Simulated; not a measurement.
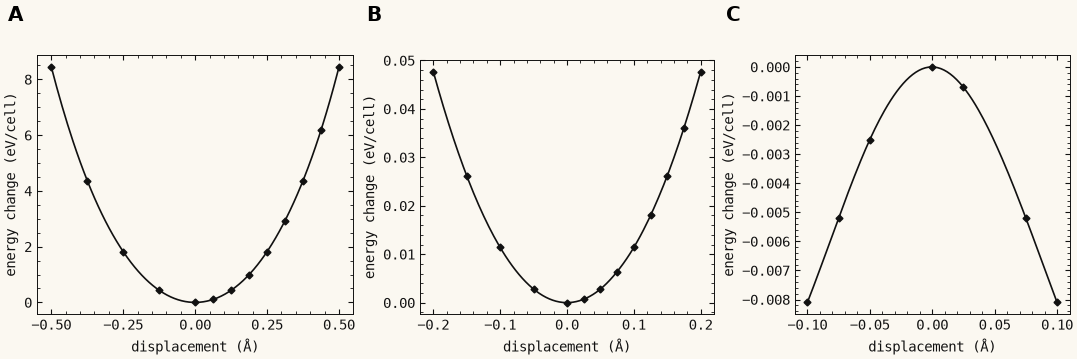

Each panel shows the energy change against displacement for one of these solids: BiTe, Fm-3m (No. 225), 33.9 Å³/atom, moved element Bi, direction [1.0, 0.0, 0.0]; GeSb₂Te₄, I-4m2 (No. 119), 30.7 Å³/atom, moved element Te, direction [0.0, -0.99967, -0.02568]; Ti₄O₅, I4/m (No. 87), 9.8 Å³/atom, moved element O, direction [1.0, 0.0, 0.0].

Method: all atoms of one element of a crystal moved along a line, all else fixed, by plane-wave density functional theory with PAW datasets, free energies less that of the undisturbed cell, pressure positive in compression; scalar-relativistic. Level: PBEsol, no spin polarisation.

**Which panel belongs to which solid?**

A is Ti₄O₅ (energy change from 0.00 eV/cell to 8.45 eV/cell); B is BiTe (energy change from 0.0000 eV/cell to 0.0477 eV/cell); C is GeSb₂Te₄ (energy change from −0.0081 eV/cell to 0.0000 eV/cell).

For BiTe, limits of the calculation: reference crystal is not relaxed.

For Ti₄O₅, limits of the calculation: atoms far too close at some points of the scan; no spin polarisation, a magnetic state may lie lower.

Timing: 25 of the runs behind this (PBEsol single point; inputs of 2 to 9 atoms) took 4.4 to 78 s of wall time each (median 27 s), on 1 to 2 threads of AMD EPYC 9R45 (Zen 5) or Intel Xeon 6975P-C (Granite Rapids). The hosts were shared, so the times are rough. The program was a development build.
